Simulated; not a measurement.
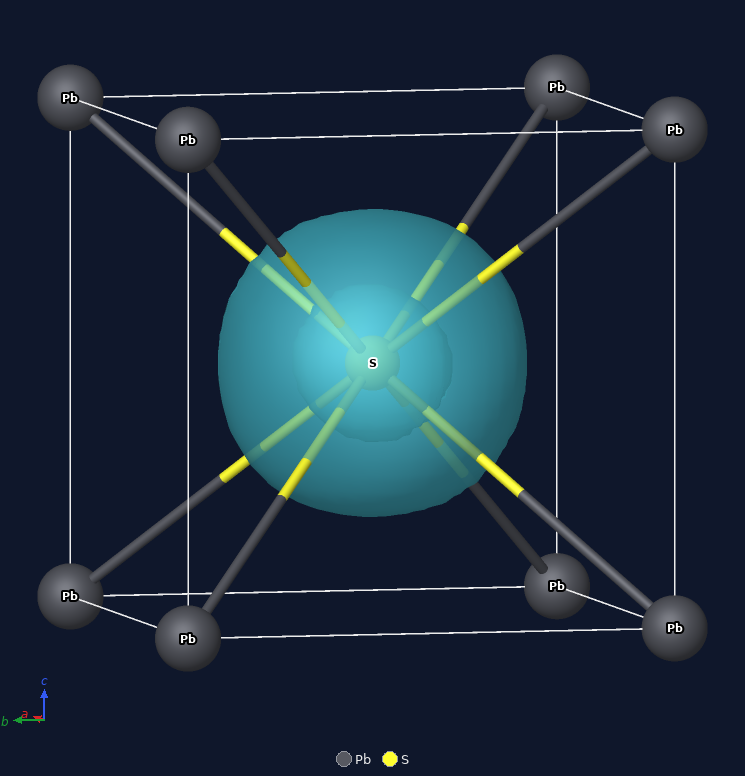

The picture shows: PbS. Isosurface of the ELF at 0.75 (cyan), seen at an oblique angle. Only the valence region is drawn (cores and ρ < 0.01 e/Å³ removed). Sticks mark near contacts.

Space group Pm-3m; a cell that goes back to a database of computed crystals (as listed there, or changed since), not necessarily the ambient phase.

Theory: Kohn-Sham DFT of a periodic cell, revPBE, built-in PAW.

In a PAW calculation such maps are meaningful between the atoms, not at the nuclei.

```xyz
2
Lattice="3.6884 0.0000 0.0000 0.0000 3.6884 0.0000 0.0000 0.0000 3.6884" Properties=species:S:1:pos:R:3 pbc="T T T"
Pb    0.0000    0.0000    0.0000
S     1.8442    1.8442    1.8442
```

> Identify the bonds, lone pairs and shells in this picture.

At this value the surface marks out one region wrapped around S (its valence shell), counted in one cell of 2 atoms. Any copies at cell faces, edges or corners count once.

Values along some short contacts:
Pb–S (3.19 Å): the ELF peaks at about 0.85 in the valence shell of S, 0.8 Å from its nucleus, and drops to about 0.15 between the two atoms.

The revPBE cell relaxation behind this (2 atoms in its input) needed 3.5 s of wall time on 2 threads of Arm Neoverse V1, with a peak memory of 0.28 GiB. Launch command: `dft run input.yaml --threads 2 --pin off --max-ram 5632MiB --backend cpu --events-out ev --progress --plain --runs-dir out`. The host was shared, and the program was a development build.
